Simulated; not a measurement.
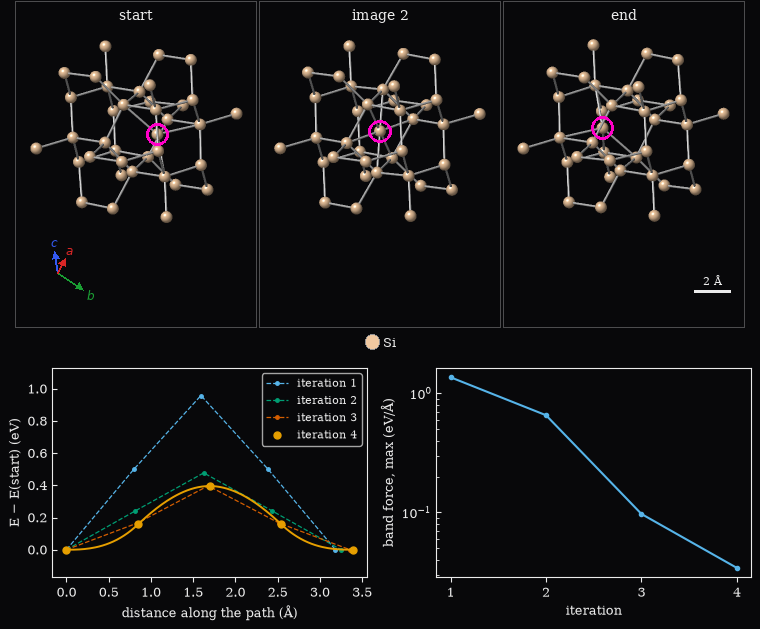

NEB run on a defect cell of composition Si (33 atoms in the cell). Images are numbered from 0 (start) to 4 (end). The plot follows the band through its iterations. Style: ball-and-stick. Shown: the atoms within 5.8 Å of the middle of the path, from a free direction. The moving atom is ringed, with any periodic copies. Bonds to atoms that aren't drawn are left out.

Computed with an electronic-structure code, DFT PBE, scalar-relativistic, plane waves, PAW. Settings: plane-wave cutoff 420 eV; k-point mesh 2 × 2 × 2; Gaussian smearing 0.02 eV; 3 movable images; climbing image.

Question: How did the profile develop, and is the result final?

Answer: The run is converged, with reservations. The band converged in 4 iterations. The largest component of the band force went from 1.4 to 0.034 eV/Å. The climbing image converged on the top of the path. Its curvatures weren't checked. The first iteration put the highest image at 0.96 eV. The two ends have the same energy, and the highest point, image 2, lies 0.40 eV above the start.

The run took 69 s on 4 threads of Intel(R) Xeon(R) 6975P-C (Granite Rapids) (shared host), peak memory 2.4 GiB.
